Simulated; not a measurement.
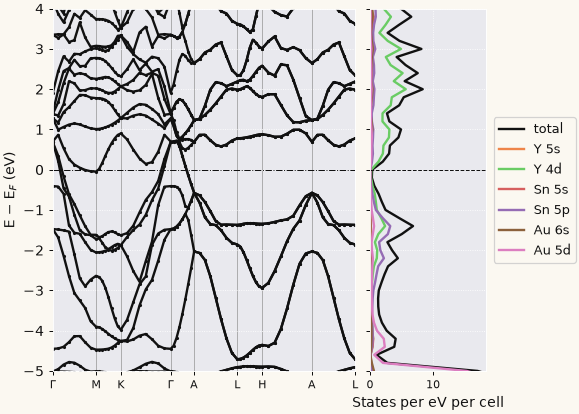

Band structure and density of states of YSnAu, space group P6_3mc, 6 atoms in the cell. DFT, PBE, all-electron LAPW, scalar-relativistic, no spin polarisation, 7×7×4 k mesh. Energies are counted from the Fermi level. The path runs straight from each named point to the next. The partial curves are projected on atomic shells.

A metal: bands cross the Fermi level along this path. The last band that the electron count would fill rises to 0.72 eV above the Fermi level between Γ and A, leaving holes there, and the next band dips to 0.05 eV below it at M, holding electrons: an overlap of 0.77 eV. At L the nearest levels lie 1.37 eV below and 0.78 eV above the Fermi level. The density of states at the Fermi level isn't well fixed here: it changes fast, and within 0.3 eV it runs from 0.29 to 2.5 per eV and cell.

Spin-orbit coupling is left out, which matters for Au.

Run time: the run behind this (6 atoms in its input) took 2 min on 2 threads (processor not recorded). The program was a development build.
